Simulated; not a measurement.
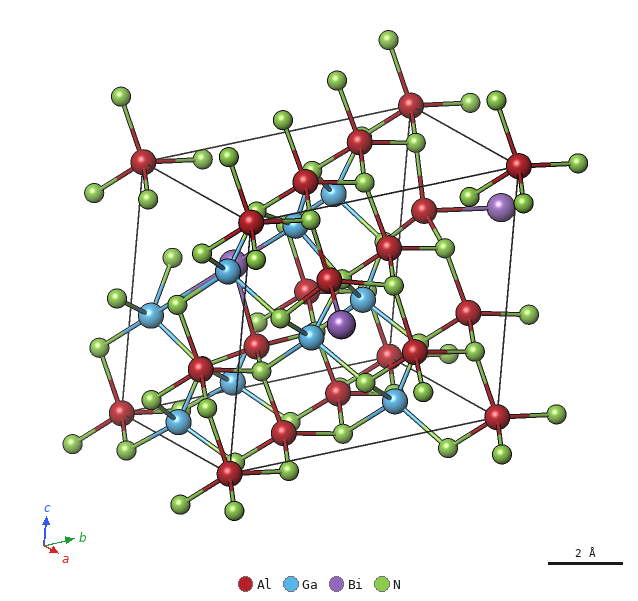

The structure above is drawn in ball-and-stick style and viewed slightly off an axis. The wireframe shows the simulation cell. A few atoms beyond the faces are included.

The cell is given by a = 7.53 Å, b = 7.53 Å, c = 7.53 Å, α = 78.44°, β = 78.44°, γ = 78.44°.

The composition is Al₉Ga₉BiN₁₇.

**Identify the Bravais lattice.**

Rhombohedral (trigonal R) lattice; the crystal system is trigonal.

**What kind of network do the bonds form?**

The bonds build a three-dimensional framework.

Origin of the cell: a structure listed in the Materials Project, repeated into a supercell with a point defect put in. The atoms were relaxed in a fixed cell with the program, DFT PBE, scalar-relativistic, plane waves, PAW.

Run time: the PBE relaxation behind this (36 atoms in its input) took 1.8 min of wall time on 4 threads of Intel Xeon at 2.5 GHz (Skylake/Cascade Lake), with a peak memory of 1.5 GiB. The host was shared, and the program was a development build.
